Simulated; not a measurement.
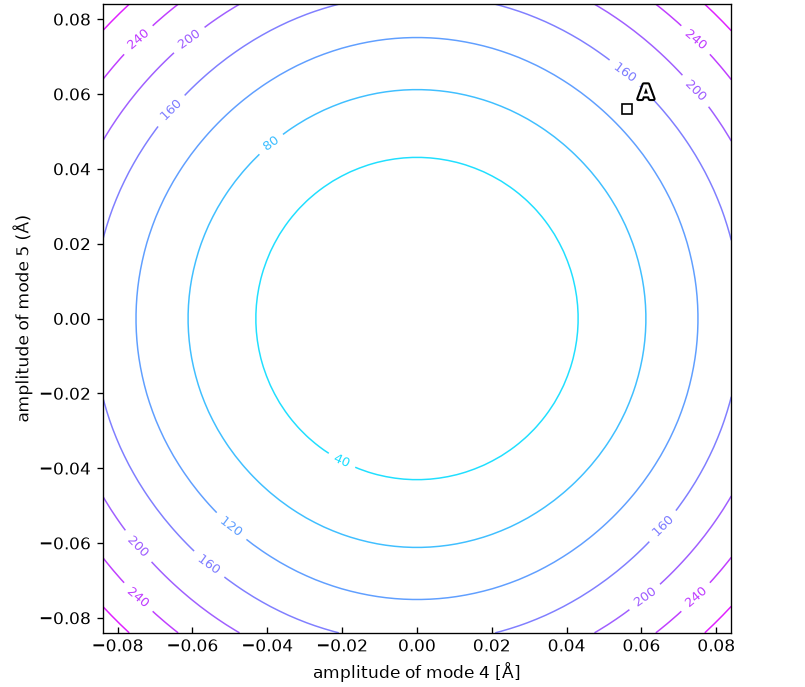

Ge (Fd-3m, No. 227; 2 atoms in the cell). 
- The energy is mapped over two normal modes frozen in (zone-centre modes of the 2-atom cell of this scan).
- The first coordinate is: amplitude of mode 4 (283 cm⁻¹), largest displacement; the second: amplitude of mode 5 (283 cm⁻¹), largest displacement.
- Nothing is relaxed (the cell and all other modes fixed).
- The grid has 7 × 7 points; 10 points were computed and 39 follow by symmetry.
- Points are written as (first, second).
- Energies are in meV per cell, from the lowest grid point.
- Method: DFT PBEsol, scalar-relativistic, plane waves, PAW. Settings: cutoff 420 eV, k-mesh 14×14×14, gaussian smearing 0.15 eV, no spin polarisation.

In the figure: contour lines labelled in meV, the point A. Between grid points the surface is interpolated.

**Which way does the force act at A, and how strong is it?**

A, at (0.056 Å, 0.056 Å), is not a stationary point. The computed force is 2400 meV for each Å towards smaller values of the first coordinate and 2400 meV for each Å towards smaller values of the second coordinate.

PAW datasets: the set soft_1.

Time and hardware: the run behind this (2 atoms in its input) took 5.9 min (wall time) on one thread of Intel Xeon Platinum 8259CL (Skylake/Cascade Lake). Command: `dft run input.yaml --threads 1 --pin off --max-ram 2048MiB --backend cpu --events-out ev --progress --plain --runs-dir out`. The host was shared with other jobs. The program was a development build.
